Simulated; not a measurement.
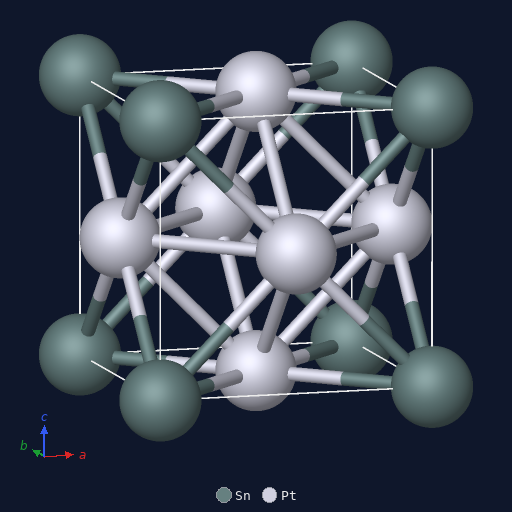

System: SnPt₃, space group Pm-3m (No. 221). The picture shows the conventional cell.

Structure:
```cif
data_structure
_symmetry_space_group_name_H-M 'P 1'
_symmetry_Int_Tables_number 1
_cell_length_a 4.0067
_cell_length_b 4.0067
_cell_length_c 4.0067
_cell_angle_alpha 90.000
_cell_angle_beta 90.000
_cell_angle_gamma 90.000
_cell_volume 64.32
loop_
_atom_site_label
_atom_site_type_symbol
_atom_site_fract_x
_atom_site_fract_y
_atom_site_fract_z
_atom_site_occupancy
Sn1 Sn 0.00000 0.00000 0.00000 1
Pt1 Pt 0.00000 0.50000 0.50000 1
Pt2 Pt 0.50000 0.00000 0.50000 1
Pt3 Pt 0.50000 0.50000 0.00000 1
```

Method: harmonic phonon frequencies at the zone centre with atoms at rest in the given cell, without the long-range term of polar modes, the three translations left out, imaginary frequencies are negative; plane waves with PAW datasets, Γ-centred k mesh. Level: LDA, no spin polarisation.

- wave cutoff: 420 eV
- k mesh: 10×10×10
- occupations: Fermi–Dirac
- smearing width: 0.15 eV
- volume relative to the relaxed cell: 1.02
- phonon method: linear response

Describe the result: the zone-centre optical phonon frequencies (the three acoustic modes are left out).

No frequency is imaginary, so the structure is stable to these displacements (zone-boundary modes weren't tested here). The highest mode lies at 169.8 cm⁻¹. The optical modes lie at 84.7 (×3), 98.6 (×3), 169.8 (×3) cm⁻¹.

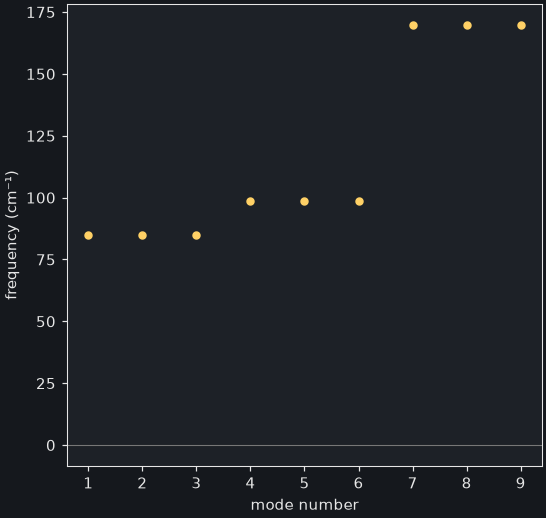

Limits of the calculation: metal sensitive to the k mesh.

Timing: a run of the LDA phonon calculation behind this needed 4.6 min (wall time) on one thread of Arm Neoverse V1, with a peak memory of 1.8 GiB. Command: `dft run input.yaml --threads 1 --pin off --max-ram 3072MiB --backend cpu --events-out ev --progress --plain --runs-dir out`. The host was shared, so the time is rough. The program was a development build.
